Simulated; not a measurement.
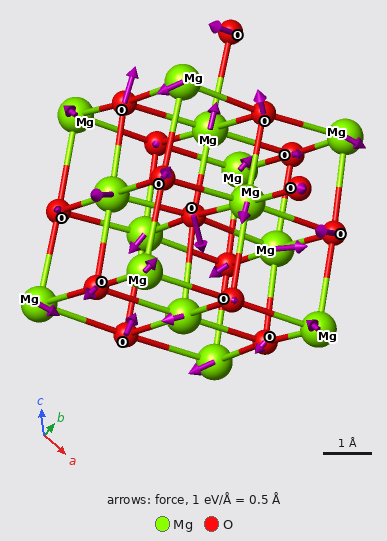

Starting geometry of crystalline MgO (set up in P1) with the computed forces as purple arrows. Style: ball-and-stick. Shown: the atoms within 4.2 Å of the atom that moves most (axes of the cell of the calculation), slightly off an axis.

Level of theory: DFT PBE, scalar-relativistic, plane waves, PAW. Settings: plane-wave cutoff 420 eV; k-point mesh 2 × 2 × 2; occupations gaussian; smearing width 0.02 eV; mesh shifted by (0.5, 0.5, 0.5); no spin polarisation; atoms relaxed in a fixed cell; force threshold 0.03 eV/Å; at most 25 steps.

### Is this structure relaxed? If not, where do the atoms go?

It isn't relaxed: the largest force vector, on Mg atoms, is 1.89 eV/Å. The atoms end up moving mostly along the starting forces (cosine between the two patterns 0.91). An O atom moves most: 0.13 Å roughly along [1 0 −3]. Largest moves by element: O 0.13 Å, Mg 0.12 Å. The lattice vectors keep their values. Some distances before and after: Mg–O 1.976 → 2.126 Å, Mg–O 2.002 → 2.125 Å, Mg–O 2.248 → 2.127 Å, Mg–O 2.021 → 2.126 Å. Among the angles between lasting bonds that change: Mg–O–Mg 172.5° → 180.0°, Mg–O–Mg 83.3° → 90.0°, O–Mg–O 174.0° → 179.9°. The space group (tolerance 0.01 Å) goes from P1 (No. 1) to Fm-3m (No. 225). The energy falls by 1.322 eV per cell of the calculation in 2 accepted moves (3 points after the start). The largest force component goes from 1.6 to 0.011 eV/Å. 1 step only repeated the SCF at the same geometry.

The PBE relaxation behind this (32 atoms in its input) took 15 s of wall time on 8 threads of Arm Neoverse V2, with a peak memory of 1.1 GiB. Command: `dft run input.yaml --threads 8 --pin off --max-ram 16384MiB --backend cpu --events-out ev --progress --plain --runs-dir out`. The host was shared, and the program was a development build.
